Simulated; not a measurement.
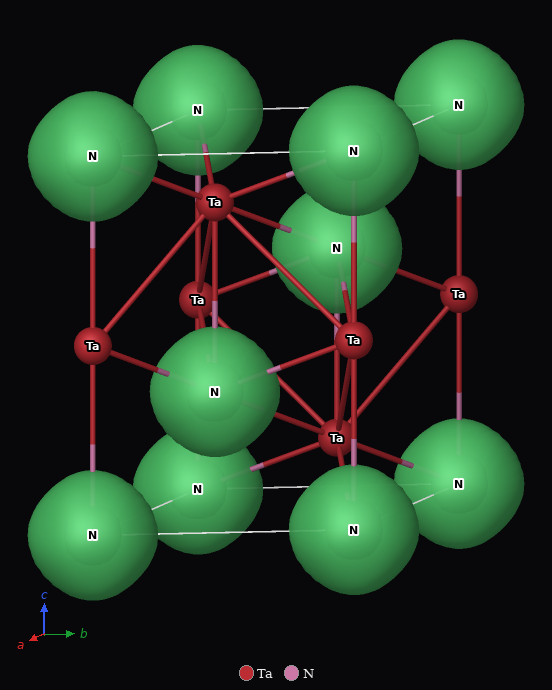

*TaN. Isosurface of the ELF at 0.65 (green), seen slightly off an axis. Core shells and regions of very low density are left out. Sticks mark near contacts.*

Space group R-3m; computed pressure about −5 GPa in this cell.

The calculation used an electronic-structure code, DFT PBE, scalar-relativistic, plane waves, PAW.

Core electrons are frozen (PAW), and the valence fields are smoothed inside the atomic spheres.

```yaml
crystal:
  lattice:
    - [2.61863, 0.00000, -2.61863]
    - [-2.61863, 2.61863, 0.00000]
    - [3.14235, 3.14235, 3.14235]
  atoms:
    - { symbol: Ta, position: [0.33333, 0.66667, 0.16667] }
    - { symbol: Ta, position: [0.00000, 0.00000, 0.50000] }
    - { symbol: Ta, position: [0.66667, 0.33333, 0.83333] }
    - { symbol: N, position: [0.00000, 0.00000, 0.00000] }
    - { symbol: N, position: [0.66667, 0.33333, 0.33333] }
    - { symbol: N, position: [0.33333, 0.66667, 0.66667] }
```

**Where are the electrons localised?**

The ELF exceeds this value in three regions wrapped around N (the valence shell of each), counted in one cell of 6 atoms. Regions shared between cells count once.

Values along some short contacts:
Ta–N (2.32 Å): the ELF peaks at about 0.80 in the valence shell of N, 0.7 Å from its nucleus, and is about 0.15 at the midpoint: no localised pair shows between them. Ta–Ta (2.80 Å): the ELF is about 0.45 at the midpoint.

**Does the calculation give a band gap?**

It has no gap at the Fermi level in this calculation; for some compounds with open d or f shells that is a failure of the functional, or of the magnetic order tried, and not a property.

Run time: the PBE single point behind this (2 atoms in its input) took 12 s on one thread of AMD EPYC 9R45 (Zen 5), with a peak memory of 0.7 GiB. Launch command: `dft run input.yaml --threads 1 --pin off --max-ram 2560MiB --backend cpu --events-out ev --progress --plain --runs-dir out`. The host was shared with other jobs. The program was a development build.
